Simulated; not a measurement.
**LuF3: density, localisation and related maps**

The calculation's input:

```
crystal:
  lattice:
    - [3.722925621, 0.0, 0.0]
    - [-1.8614628105, 3.2241481641, 0.0]
    - [0.0, 0.0, 4.1096399311]
  atoms:
    - { symbol: Lu, position: [0.0, 0.0, 0.5] }
    - { symbol: F, position: [0.3333333333, 0.6666666667, 0.6372672949] }
    - { symbol: F, position: [0.6666666667, 0.3333333333, 0.3627327051] }
    - { symbol: F, position: [0.0, 0.0, 0.0] }
kpoints:
  mp_grid: { grid: [6, 6, 4] }
  band_path:
    path:
      - [0.0, 0.0, 0.0]
      - [0.5, 0.0, 0.0]
      - [0.3333333333, 0.3333333333, 0.0]
      - [0.0, 0.0, 0.5]
      - [0.5, 0.0, 0.5]
      - [0.3333333333, 0.3333333333, 0.5]
    npoints: 1
hamiltonian:
  xc: hse06
scf:
  occupations: { method: fixed }
  n_extra_bands: 5
output:
  forces: true
  stress: true
  eigenvalues: true
  write_density: true
  write_potential: true
  elf: true
  volumetric_format: npy
```

Launched as:

```sh
dft run input.yaml --threads 4 --pin off --max-ram 3686MiB --backend cpu --events-out ev --progress --plain --runs-dir out
```

Below, planes, directions and counts refer to the conventional cell (a = 3.72 Å, b = 3.72 Å, c = 4.11 Å, α = 90.00°, β = 90.00°, γ = 120.00°).

Space group P-3m1; a structure from a database of computed crystals, not necessarily the ambient phase; started from the database structure prototype, which need not be the ambient phase; changed on purpose from its base cell (hydrostatic strain -3.7%); computed pressure about 16 GPa in this cell.

All numbers below come from DFT, HSE06, plane waves, PAW.

In a PAW calculation such maps are meaningful between the atoms, not at the nuclei.

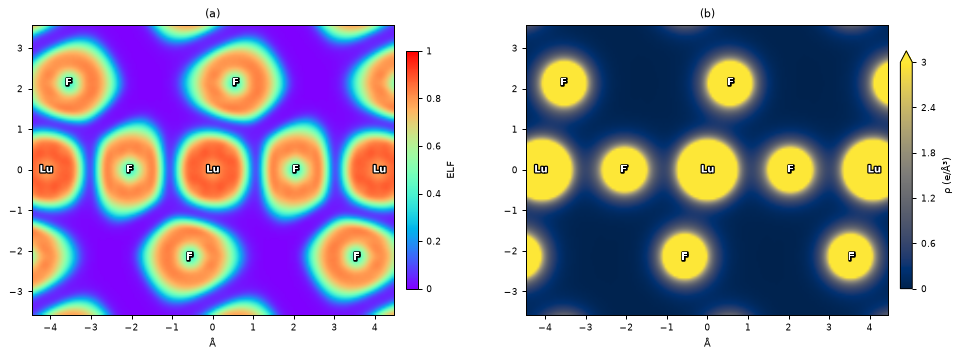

Figure 1. (a) electron localisation function; (b) valence electron density on the (110) plane of the conventional cell.

Describe what can be read from this map.

Answer. The section cuts through Lu and F sites.
Lu–F (2.05 Å): ρ at the midpoint is about 0.66 e/Å³; the ELF peaks at about 0.80 in the valence shell of F, 0.5 Å from its nucleus, and drops to about 0.10 between the two atoms: no shared electron pair shows on this line.
Lu–F (2.22 Å): the density is about 0.42 e/Å³ at the midpoint; the ELF peaks at about 0.85 in the valence shell of F, 0.6 Å from its nucleus, and drops to about 0.10 between the two atoms; no shared electron pair shows on this line.
Between the atoms the lowest density in this plane is 0.007 e/Å³.
The features right at Lu lie inside the PAW spheres, where the map follows smoothed inner orbitals and isn't to be read closely.

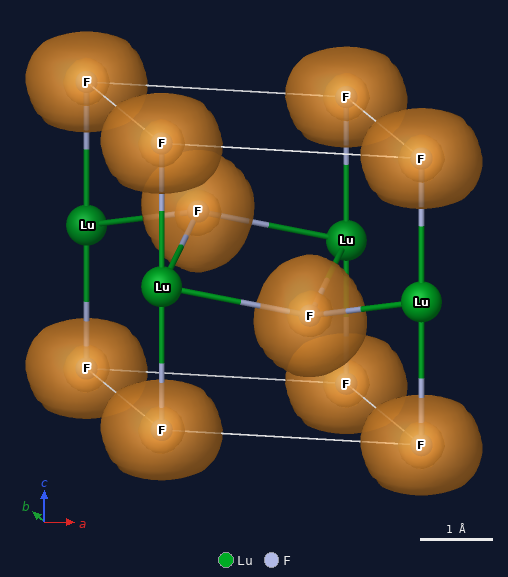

Figure 2. Isosurface of the ELF at 0.7 (orange), seen slightly off an axis. Core shells and regions of very low density are left out. Sticks mark near contacts.

What do the ELF domains correspond to?

Answer. The ELF exceeds this value in three regions wrapped around F (the valence shell of each), counted in one cell of 4 atoms. Regions shared between cells count once.

Does the calculation make it a metal, or give it a gap?

Answer. It is gapped, with a Kohn–Sham gap of 9.7 eV on the k-point mesh, an upper bound to the gap of this method.

Cost: the HSE06 single point behind this (4 atoms in its input) took 78 s (wall time) on 4 threads of Arm Neoverse N1, with a peak memory of 1.3 GiB. The host was shared with other jobs. The program was a development build.
